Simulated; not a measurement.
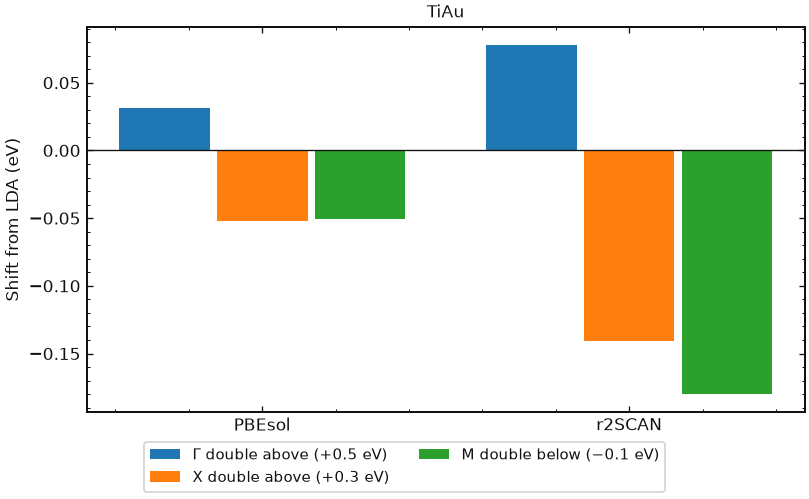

Levels near the Fermi level of TiAu, space group P4/nmm (No. 129), 4 atoms in the cell (a = 3.322 Å, c = 6.103 Å (tetragonal axes)), a metal, by three methods on one cell, as shifts from LDA. Each level is counted from the Fermi level of its run and named by k point, degeneracy (spin aside) and side; the legend gives its LDA energy. The cell is at −8 GPa in LDA.

### Which method departs most from LDA, and how?

r2SCAN: it moves Γ double above by +0.08 eV, X double above by −0.14 eV and M double below by −0.18 eV. At these levels the other method stays within 0.05 eV of LDA.

| method | Γ double above (eV) | X double above (eV) | M double below (eV) |
| --- | --- | --- | --- |
| LDA | 0.51 | 0.29 | −0.13 |
| PBEsol | 0.54 | 0.24 | −0.18 |
| r2SCAN | 0.58 | 0.15 | −0.31 |

Settings. LDA: all-electron LAPW, 8×8×5 k mesh, Fermi-Dirac smearing of 0.05 eV. PBEsol: all-electron LAPW, 8×8×5 k mesh, Fermi-Dirac smearing of 0.05 eV. r2SCAN: all-electron LAPW, 8×8×5 k mesh, Fermi-Dirac smearing of 0.05 eV. No run carries moments or holds spin-orbit coupling.

Spin-orbit coupling is left out, which matters for Au. Most measured crystals of this composition in the Crystallography Open Database have another space group (No. 51). The Fermi levels are those of this mesh and smearing.

Wall-clock times with 4 atoms in the input: PBEsol single point, 26 s; LDA band structure, 32 s; r2SCAN band structure, 37 s. They ran on 2 threads of AMD EPYC 7R43 (Zen 3). Launch command: `dft run input.yaml --threads 2 --pin off --max-ram 8192MiB --backend cpu --events-out ev --progress --plain --runs-dir out`. The times give a sense of scale, and aren't a controlled comparison. The hosts were shared, so the times are rough. The program was a development build.
